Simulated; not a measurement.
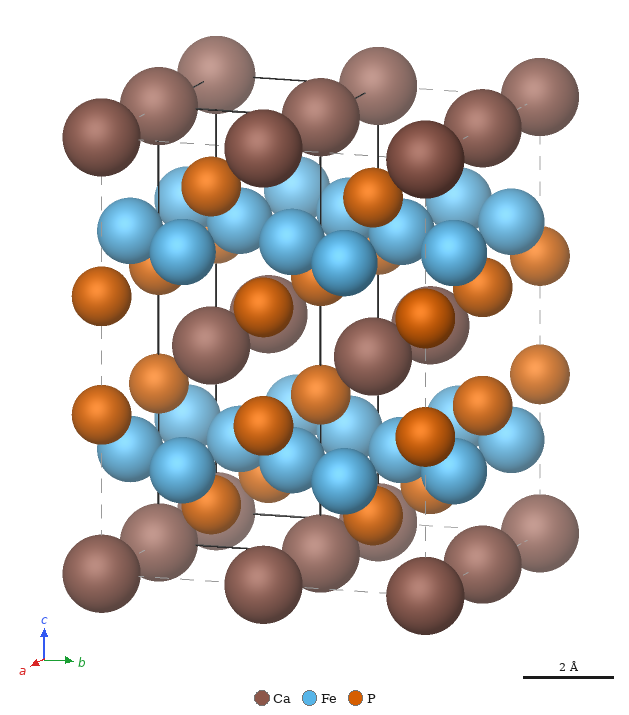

Spheres-only representation of a periodic structure, projected slightly off an axis. Solid lines give the conventional unit cell, repeated here 2×2×1 times.

- The formula is CaFe$_{2}$P$_{2}$.
- The structure has I4/mmm (No. 139) symmetry and a body-centred tetragonal lattice.
- This arrangement goes by the name ThCr₂Si₂ type.
- The cell has 10 atoms, namely 2 Ca, 4 Fe, 4 P.

The model was built from a structure as deposited in the Crystallography Open Database. Earlier steps of the study, as a rule a relaxation of our own, may have changed the cell and positions, so they can lie some per cent off the listed ones. A calculation with the program used it as input.

At this level of theory the run's own cell isn't at rest (stretched, at -10 GPa and force components up to 1.1 eV/Å), so its distances can differ from those at equilibrium, the more so the softer the solid.

A run of the PBEsol single point behind this (5 atoms in its input) needed 8 s (wall time) on 2 threads of Intel Xeon Platinum 8488C (Sapphire Rapids), with a peak memory of 0.5 GiB. The host was shared, so the time is rough. The program was a development build.
